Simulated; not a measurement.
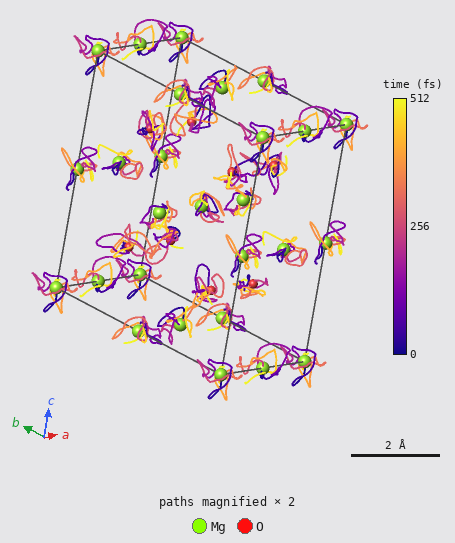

First-principles dynamics of a 16-atom cell of MgO (set up in Fm-3m), 512 fs long. Lines trace each atom's path, coloured by time; spheres stand at the starting positions. The excursions are magnified 2 times. Seen from a free direction in the reduced simulation cell.

All numbers below come from DFT PBE, scalar-relativistic, plane waves, PAW. Set-up: plane-wave cutoff 420 eV; k-point mesh 2 × 2 × 2; Fermi-Dirac smearing 0.103 eV; volume 1.04 times that of the reference cell; Langevin thermostat (NVT); set temperature 1200 K; time step 4 fs; friction 0.05 per fs.

Input
```yaml
crystal:
  lattice:
    - [4.3264946021, 0.0, 4.3264946021]
    - [0.0, -4.3264946021, 4.3264946021]
    - [4.3264946021, -4.3264946021, 0.0]
  atoms:
    - { symbol: Mg, position: [0.0, 0.0, 0.5] }
    - { symbol: Mg, position: [0.0, 0.5, 0.5] }
    - { symbol: Mg, position: [0.5, 0.0, 0.5] }
    - { symbol: Mg, position: [0.5, 0.5, 0.5] }
    - { symbol: Mg, position: [0.0, 0.0, 0.0] }
    - { symbol: Mg, position: [0.0, 0.5, 0.0] }
    - { symbol: Mg, position: [0.5, 0.0, 0.0] }
    - { symbol: Mg, position: [0.5, 0.5, 0.0] }
    - { symbol: O, position: [0.75, 0.75, 0.25] }
    - { symbol: O, position: [0.75, 0.25, 0.25] }
    - { symbol: O, position: [0.25, 0.75, 0.25] }
    - { symbol: O, position: [0.25, 0.25, 0.25] }
    - { symbol: O, position: [0.75, 0.75, 0.75] }
    - { symbol: O, position: [0.75, 0.25, 0.75] }
    - { symbol: O, position: [0.25, 0.75, 0.75] }
    - { symbol: O, position: [0.25, 0.25, 0.75] }
basis:
  ecutwfc: 420
kpoints:
  mp_grid: { grid: [2, 2, 2], shift: [0.5, 0.5, 0.5] }
hamiltonian:
  xc: pbe
scf:
  occupations: { method: fermi_dirac, width: 0.1034 }
  lower_state_search: "off"
  convergence: { dr2_threshold: 1.0e-07 }
output:
  forces: true
  stress: true
md:
  timestep: 4.0
  n_steps: 128
  ensemble: nvt_langevin
  temperature: 1200.0
  initial_velocities: maxwell_boltzmann
  seed: 73576
  friction: 0.05
```

Command:
```bash
dft run input.yaml --threads 4 --pin off --max-ram 5120MiB --backend cpu --events-out ev --progress --plain --runs-dir out
```

### What do the traces tell about the motion?

In the second half of the run the atoms are, in the root-mean-square, this far from where they began (common drift taken out): O 0.20 Å, Mg 0.19 Å. That is small against the typical shortest distance between atoms in the first frame, about 2.2 Å: the atoms vibrate about their sites and the arrangement holds. The mean temperature in the second half is 1203 K (standard deviation 230 K). The potential energy in the second half lies on average 148 meV per atom above the first frame. The mean pressure there is 1.1 GPa. The time step of 4 fs is long for the fastest vibrations here (lightest element oxygen).

Cost: the PBE dynamics run behind this (16 atoms in its input) took 2.8 min of wall time on 4 threads of Arm Neoverse V1. The host was shared with other jobs. The program was a development build.
